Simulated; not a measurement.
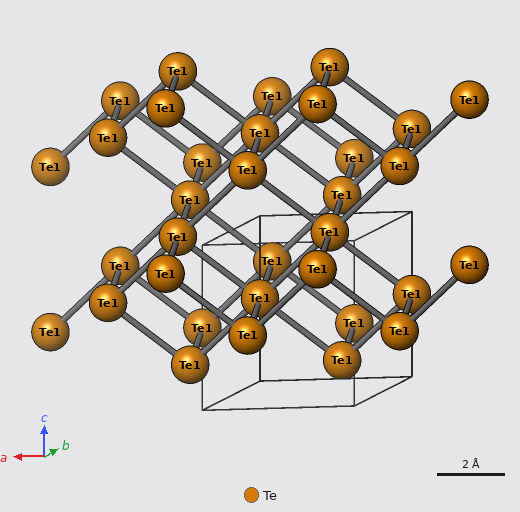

Reference structure: a symmetric starting cell of Te. Style: ball-and-stick. Shown: the conventional cell (3 times the calculation's cell), repeated 2 × 2 × 2 with one cell outlined, from a free direction. Lengths and directions refer to the drawn axes.

These are results of an electronic-structure code, DFT PBE, scalar-relativistic, plane waves, PAW, not measurements. Settings: plane-wave cutoff 420 eV; k-point mesh 15 × 15 × 15; occupations gaussian; smearing width 0.1 eV; no spin polarisation.

The variant: The cell is strained by +7.1 % along c and −1.9 % across it (volume +3.2 %), the atoms keeping their fractional coordinates. No relaxation follows. The starting cell wasn't computed here and needn't be at equilibrium, so pressure and forces aren't due to the change alone.

**What is the effect?**

The pressure is 0.9 GPa (not all of it need come from the change, since the unchanged cell can be under pressure at this level too). All forces vanish by symmetry. Among the bonded contacts that change: Te–Te 3.154 → 3.180 Å. The space group stays R-3m (No. 166).

The changed structure in the same view:

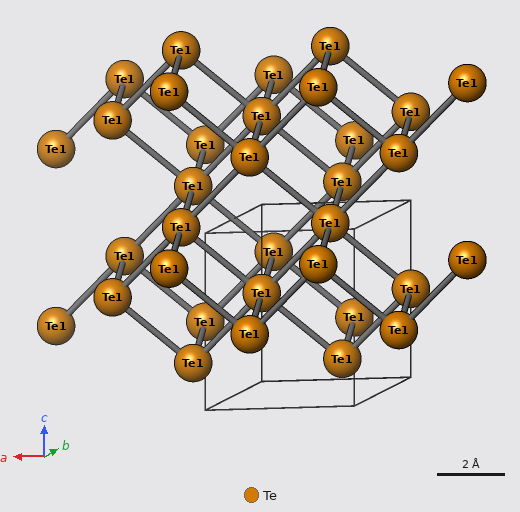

Time and hardware: the PBE single point behind this took 4 s of wall time on one thread (processor not recorded). The program was a development build.
